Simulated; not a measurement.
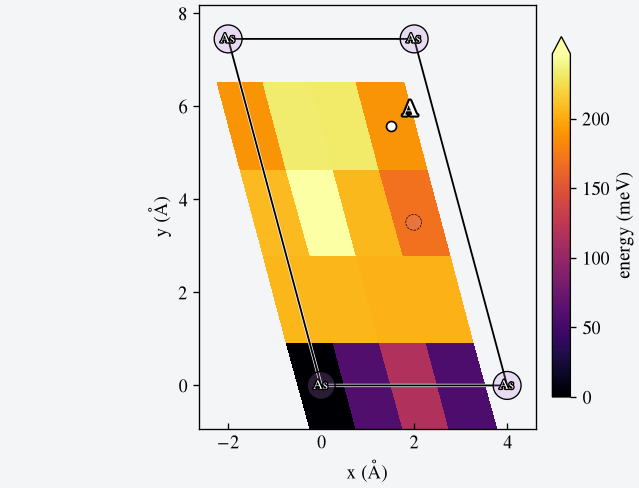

Cu on a GaAs(101) slab cut from the P6_3mc phase, its upper half relaxed before the scan (8 atoms of substrate and one adsorbate in a 1 × 1 cell). 
- Cu is moved over the surface cell at a fixed height above a rigid substrate; the origin of the map has the adsorbate above As8; the height is held at 3.40 Å.
- Places are given modulo a cell vector. The map is drawn in real space over the plane of the surface.
- The grid has 4 × 4 points.
- All energies are given in meV relative to the lowest grid point.
- Energies and slopes of some neighbouring points disagree (a jump in structure or state, or too coarse a mesh). The magnetic moment jumps between some neighbouring points. With one adsorbate in each 1 × 1 cell, its nearest image is 4.0 Å away, so neighbouring adsorbates interact. At a fixed height the lowest place need not be the adsorption site.
- Computed with an electronic-structure code, DFT PBE+D3(BJ), scalar-relativistic, plane waves, PAW. Settings: cutoff 420 eV, k-mesh 7×4×1, gaussian smearing 0.05 eV, spin-polarised.

The picture shows one coloured cell a grid point, labelled circles for the atoms of the top layer and small ones for the second layer, the outline of one cell of the plane, one colour for all values above the top of the scale, the point A.

**Which way does the force act at A, and how strong is it?**

A, at (3/4, 3/4) of the cell vectors, is not a stationary point. The computed force is 0.071 eV/Å in the plane, pointing up and right in the picture (components 0.032 and 0.063 eV/Å).

PAW datasets: the set soft_1.

The run behind this (9 atoms in its input) needed 47 min (wall time) on 4 threads of Arm Neoverse V1. Command: `dft run input.yaml --threads 4 --pin off --max-ram 12288MiB --backend cpu --events-out ev --progress --plain --runs-dir out`. The host was shared, and the program was a development build.
